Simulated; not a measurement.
## Geometry relaxation, with input and output: FeBiO3 (part 1 of 2)

FeBiO3 (P4mm, 10 atoms in the cell), computed with DFT PBE+U+D3(BJ), scalar-relativistic, plane waves, PAW, Ueff = 4 eV on Fe d, spin-polarised.

The structure derives from a Materials Project entry. Figures and captions count atoms from 1; the log counts them from 0 in places.

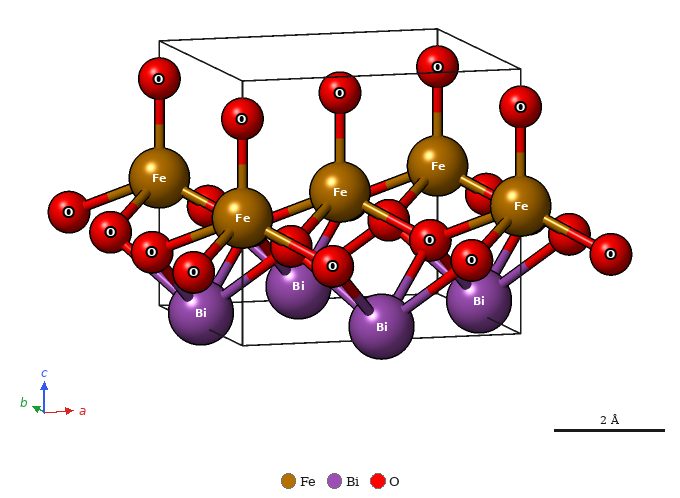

**Figure 1.** The starting structure (ball-and-stick view of the cell of the calculation, seen slightly off an axis; bonded neighbours outside the cell are drawn too). Near neighbours in the crystal (not all of them lie inside the picture): Fe has 5 O at 1.83 to 2.02 Å; Bi has 4 O at 2.31 Å; O has 1 Fe at 1.83 Å; O has 2 Bi at 2.31 Å and 2 Fe at 2.02 Å.

### The input
```yaml
crystal:
  lattice:
    - [5.2937119772, 0.0, 0.0]
    - [0.0, 5.2937119772, 0.0]
    - [0.0, 0.0, 4.8775373272]
  atoms:
    - { symbol: Fe, position: [0.0, 0.0, 0.482492108], spin: 4.06 }
    - { symbol: Fe, position: [0.5, 0.5, 0.482492108], spin: 4.06 }
    - { symbol: Bi, position: [0.0, 0.5, 0.0495206553] }
    - { symbol: Bi, position: [0.5, 0.0, 0.0495206553] }
    - { symbol: O, position: [0.5, 0.5, 0.8573437292] }
    - { symbol: O, position: [0.0, 0.0, 0.8573437292] }
    - { symbol: O, position: [0.25, 0.75, 0.3263230037] }
    - { symbol: O, position: [0.75, 0.25, 0.3263230037] }
    - { symbol: O, position: [0.25, 0.25, 0.3263230037] }
    - { symbol: O, position: [0.75, 0.75, 0.3263230037] }
basis:
  ecutwfc: 420
  ecutrho_ratio: 4
kpoints:
  mp_grid: { grid: [4, 4, 4] }
hamiltonian:
  xc: pbe
  hubbard: { sites: [{ species: Fe, l: d, u_eff: 4.0 }] }
  dispersion: d3bj
scf:
  occupations: { method: gaussian, width: 0.05 }
  lower_state_search: "off"
output:
  forces: true
  stress: true
  eigenvalues: true
  populations: true
magnetization:
  spin_polarized: true
relax:
  f_tol: 0.01
  max_steps: 40
  cell: { stress_tol: 0.1, fix: [volume] }
checkpoint:
  read: start.run
  write: ck
  compress: false
  write_wavefunctions: false
  write_every: 100000
```

Hardware: 4 threads of Arm Neoverse V1, 24 GiB of memory available, shared host.

Launch command:
```bash
dft run input.yaml --threads 4 --pin off --max-ram 10240MiB --backend cpu --events-out ev --progress --plain --runs-dir out
```

### The program's output
```
Warning: checkpoint.read: spin seed differs: saved e359e7662790…, current 18aaf04285d8…; the loaded state replaces the seed-built initial guess (but the starting_ns of a DFT+U solve that opens without the state's occupation matrices), so the run may converge into the producing seed's basin, or, where the symmetry group that follows from this deck's starting moments and starting_ns does not hold the saved magnetisation, lose that magnetisation at its first build. Where atoms have moved since the state was saved, this difference can also decide whether moments are moved with them. A self-consistent run of this deck without the state starts from its starting moments and, under a DFT+U term, its starting_ns
Fe: projections on atomic orbitals take those of the free atom [Ne] 3s2 3p6 3d6 4s2, of charge +0.00 (hamiltonian.pseudopotentials.projection_atoms); the dataset's partial waves leave at most 1.1e-6 of an orbital's norm unspanned inside its sphere
Bi: projections on atomic orbitals take those of the free atom [Xe 4f14] 5d10 6s2 6p3, of charge +0.00 (hamiltonian.pseudopotentials.projection_atoms); the dataset's partial waves leave at most 4.7e-5 of an orbital's norm unspanned inside its sphere
O: projections on atomic orbitals take those of the free atom [He] 2s2 2p4, of charge +0.00 (hamiltonian.pseudopotentials.projection_atoms); the dataset's partial waves leave at most 1.9e-8 of an orbital's norm unspanned inside its sphere
Engine: dft, aarch64-unknown-linux-gnu
Pseudopotentials: kind: paw
Pseudopotential: Fe, paw, valence charge 16, recommended cutoff 420 eV (normal), Fe.paw
Pseudopotential: Bi, paw, valence charge 15, recommended cutoff 420 eV (normal), Bi.paw
Pseudopotential: O, paw, valence charge 6, recommended cutoff 420 eV (normal), O.paw
Functional definition: PBE
  parameter kappa = 0.804
  parameter beta = 0.06672455060314922
  exchange = pbe_x(kappa = kappa, mu = beta*pi^2/3)
  correlation = pbe_c(beta = beta)
Crystal: 10 atoms, lattice volume = 136.685 Å³
Basis set: ecut = 420 eV, 2649 PW (Γ), exchange–correlation on 72×72×72 points (8 copies of the dense FFT grid, shifted against one another)
Bands: 64, of which v1, the nominal top of the filled ones, is band 49 counted from 1 (48 counted from 0)
Symmetry: 16 space group operations
Space group: P4mm (ITA 99), of the structure as read, at distance tolerance 5.2e-5 Å
Magnetic group: BNS 99.163 (UNI 823), of the structure as read, at distance tolerance 5.2e-5 Å
k-points: 18 of 64 (time reversal used)
Non-local potential: Fe, projectors of the file, l = 0: 3, l = 1: 2, l = 2: 3, l = 3: 1
Non-local potential: Bi, projectors of the file, l = 0: 2, l = 1: 2, l = 2: 2, l = 3: 2
Non-local potential: O, projectors of the file, l = 0: 2, l = 1: 2, l = 2: 1
PAW form: soft (Blöchl's): semilocal exchange-correlation on the pseudo side does not see the compensation charge
PAW one-centre angular grid: Fe, 590 points (default); XC on 64 Gauss nodes
PAW one-centre angular grid: Bi, 590 points (default); XC on 64 Gauss nodes
PAW one-centre angular grid: O, 110 points (default); XC on 64 Gauss nodes
Initial density: read from a saved state, or passed on in memory by an earlier SCF of this step, an earlier step, the calling program or the single point that the run made first
Starting moments: Σ|m| = 8.12 μB on 2 of 10 sites; this step starts from the density that it was given
Initial wavefunctions: pseudopotential atomic-orbital guess
Functional: x = pbe(κ = 0.804, μ = 0.2195149727645171), c = pbe(β = 0.06672455060314922)
iter 1 solved again at ethr=6.55e-8 eV; its pass at ethr=3.10e-3 eV (dr2=6.41e-5 eV) is discarded
SCF iter   1: F=—  HF=-37154.407145 eV  |F-HF|=—  |Δ(HF+E_count)|=         —  Δρ=4.29e-7 (↑2.46e-7 ↓4.29e-7)  dr2=3.99e-10  dr2_m=6.05e-11  M=10.000 μB ∫|m|=10.017 μB  β_m=0.30  ethr=6.55e-8  ⟨swp⟩=4.2  Hψ=15648  notcnv=0
eigensolver tolerance schedule: the retry pair's looser diagonalisation over-reported the residual by 160908.42 of it (diagonalisation noise at an unbounded share of the residual, at the tolerance the schedule requests for it); recorded, not acted on — ethr = c·dr2/N_el stays at c = 1.0e-1
preconditioner: auto → Resta (q_TF=auto, 2.581 Å⁻¹)  ε∞=4.4  [insulator: Δε(μ)=1.174 eV  Ē_g=15.609 eV  σ=0.050 eV  W_gap=1.00  n_scr=32 (ndim 8)  ℏωp=28.8 eV  f_vac=0.055  D(μ)=0.00/eV (n_scr^D=0)  ε∞_Penn≈4.4]
spin=Collinear: Resta preconditioning applied to the charge; magnetization (m = ρ↑ − ρ↓) channel mixes plain (no charge-response kernel on spin).
SCF iter   2: F=-37154.407145 eV  HF=-37154.407145 eV  |F-HF|=1.16e-10  |Δ(HF+E_count)|=   4.95e-9  Δρ=3.23e-7 (↑1.25e-7 ↓3.23e-7)  dr2=2.03e-10  dr2_m=2.51e-11  M=10.000 μB ∫|m|=10.017 μB  ethr=1.00e-12  ⟨swp⟩=7.8  Hψ=9710  notcnv=0
WARN: dispersion: an atom stands within reach of a switch of its C6 between two reference coordination numbers of its element: through that C6 alone, e_disp changes by 0.025 eV or more while the distances to its neighbours run over a stretch of 0.05 Å that contains this geometry (sites counted from 0 in the run's list of atoms or, in a supercell that it derives, in that cell's: here a list of 10) — site 0 (Fe): coordination number 5.863 (about 5.37 to 6.36 with every neighbour 0.05 Å farther or nearer), switch near 5.393 between the references 9.138 (weight 1.00) and 1.648 (weight 0.00), e_disp changing by some 0.15 eV; site 1 (Fe): coordination number 5.863 (about 5.37 to 6.36 with every neighbour 0.05 Å farther or nearer), switch near 5.393 between the references 9.138 (weight 1.00) and 1.648 (weight 0.00), e_disp changing by some 0.15 eV; some 0.30 eV in sum. This is how the published method behaves, and the energy and the forces stay consistent. Where you compare this geometry's total energy with another's, compare their components.e_disp too, and, where the geometries are yours to choose, keep both on one side of the switch, which a site's coordination number tells: a relaxation that ends in reach of it can search the other side under relax.adjacent_minimum: search, except where no move that the cell, the constraints and the symmetry allow carries the atom there
SCF 1 converged in 2 iterations: F = -37154.407145 eV  dr2 = 2.03e-10
  greatest PAW one-centre occupation: 1.002 electrons in one spin orbital (limit 2), on the Fe atom at site 1 (counted from 0), in its partial waves of l = 1
relax step   1: F+E_penalty+E_count = -37154.40714492 eV  Δ(F+E_penalty+E_count) = +0.000e0 eV  max|allowed force component| = 1.109e-3 eV/Å  Δτ_max = 0.0000 Å  P = -0.293 GPa  Ω = 136.685 Å³  fix = [volume]  reactions: volume -0.293 GPa  (2 SCF iters, dr2 threshold 1.00e-7 eV, accepted)
Initial density: handed on by an earlier stage of this run
Initial wavefunctions: pseudopotential atomic-orbital guess (no wavefunctions were taken with the density)
iter 1 solved again at ethr=6.55e-8 eV; its pass at ethr=3.10e-3 eV (dr2=6.42e-5 eV) is discarded
SCF iter   1: F=—  HF=-37154.407139 eV  |F-HF|=—  |Δ(HF+E_count)|=         —  Δρ=2.37e-7 (↑1.62e-7 ↓2.37e-7)  dr2=9.82e-11  dr2_m=2.77e-11  M=10.000 μB ∫|m|=10.017 μB  β_m=0.30  ethr=6.55e-8  ⟨swp⟩=4.1  Hψ=15655  notcnv=0
eigensolver tolerance schedule: the retry pair's looser diagonalisation over-reported the residual by 654276.39 of it (diagonalisation noise at an unbounded share of the residual, at the tolerance the schedule requests for it); recorded, not acted on — ethr = c·dr2/N_el stays at c = 1.0e-1
spin=Collinear: Resta preconditioning applied to the charge; magnetization (m = ρ↑ − ρ↓) channel mixes plain (no charge-response kernel on spin).
SCF iter   2: F=—  HF=-37154.407145 eV  |F-HF|=—  |Δ(HF+E_count)|=   5.68e-6  Δρ=3.71e-7 (↑1.69e-7 ↓3.71e-7)  dr2=2.82e-10  dr2_m=3.60e-11  M=10.000 μB ∫|m|=10.017 μB  β_m=0.30  ethr=1.00e-12  ⟨swp⟩=9.4  Hψ=12037  notcnv=0
SCF iter   3: F=-37154.407145 eV  HF=-37154.407145 eV  |F-HF|=7.28e-11  |Δ(HF+E_count)|=  2.18e-11  Δρ=2.48e-7 (↑1.19e-7 ↓2.48e-7)  dr2=1.11e-10  dr2_m=2.04e-11  M=10.000 μB ∫|m|=10.017 μB  ethr=1.00e-12  ⟨swp⟩=2.0  Hψ=5592  notcnv=0
WARN: dispersion: an atom stands within reach of a switch of its C6 between two reference coordination numbers of its element: through that C6 alone, e_disp changes by 0.025 eV or more while the distances to its neighbours run over a stretch of 0.05 Å that contains this geometry (sites counted from 0 in the run's list of atoms or, in a supercell that it derives, in that cell's: here a list of 10) — site 0 (Fe): coordination number 5.863 (about 5.37 to 6.36 with every neighbour 0.05 Å farther or nearer), switch near 5.393 between the references 9.138 (weight 1.00) and 1.648 (weight 0.00), e_disp changing by some 0.15 eV; site 1 (Fe): coordination number 5.863 (about 5.37 to 6.36 with every neighbour 0.05 Å farther or nearer), switch near 5.393 between the references 9.138 (weight 1.00) and 1.648 (weight 0.00), e_disp changing by some 0.15 eV; some 0.30 eV in sum. This is how the published method behaves, and the energy and the forces stay consistent. Where you compare this geometry's total energy with another's, compare their components.e_disp too, and, where the geometries are yours to choose, keep both on one side of the switch, which a site's coordination number tells: a relaxation that ends in reach of it can search the other side under relax.adjacent_minimum: search, except where no move that the cell, the constraints and the symmetry allow carries the atom there
SCF 2 converged in 3 iterations: F = -37154.407145 eV  dr2 = 1.11e-10
relax step   2: F+E_penalty+E_count = -37154.40714492 eV  Δ(F+E_penalty+E_count) = -5.821e-10 eV  max|allowed force component| = 1.111e-3 eV/Å  Δτ_max = 0.0000 Å  P = -0.293 GPa  Ω = 136.685 Å³  fix = [volume]  reactions: volume -0.293 GPa  stress off target by 2.09e-3 GPa on what of the cell is left free  SCF on the basis re-selected at this cell (its energy is not comparable with the rows above)  (3 SCF iters)
basis re-selected at this cell: Δ(F+E_penalty+E_count) = -5.821e-10 eV, ΔP = -0.000 GPa vs the last step (what re-selecting the basis moved, of the pressure what is left beyond the Pulay correction that the steps carried, after the strain that the cell walked since its last selection, with what the two solves' SCF thresholds leave and, on support functions, any second-order correction that the steps lacked; it is no measure of the basis error at this ecutwfc). This SCF's stress stands 2.09e-3 GPa from its target on what of the cell is left free (relax.cell.stress_tol is 1.00e-1 GPa) and its largest allowed force component is 1.11e-3 eV/Å (relax.f_tol is 1.00e-2 eV/Å): within both
SCF converged after 3 iterations
Magnetization: 10.0000 μB (54.0000 up, 44.0000 down)
Absolute magnetization: 10.0171 μB (∫|ρ↑−ρ↓|, with the PAW one-centre terms)
Spin contamination: 0.0138 ħ² per cell (⟨S²⟩ above its minimum at these occupations)
Per-site moments (μB) at R_I (Å): [(3.6869755376658175, 0.7541955195078295), (3.6869755376658175, 0.7541955195078295), (0.011610636687570525, 0.9519487059245374), (0.011610636687570485, 0.9519487059245374), (0.26014221955271905, 0.7541955195078295), (0.26014221955271905, 0.7541955195078295), (0.1805526012959572, 0.8335298851794702), (0.1805526012959572, 0.8335298851794702), (0.18055260129595727, 0.8335298851794702), (0.1805526012959577, 0.83352988517947)]
Free energy (F): -37154.407145 eV
Harris-Foulkes:  -37154.407145 eV  (|F-HF|=7.28e-11)
Internal energy: -37154.407145 eV  (E = F + TS)
E sigma→0 (E₀):  -37154.407145 eV
Fermi energy:    10.593049 eV
```

The PBE+U+D3(BJ) fixed-volume relaxation behind this (10 atoms in its input) took 15 s of wall time on 4 threads of Arm Neoverse V1. The machine was shared with other jobs. The program was a development build.
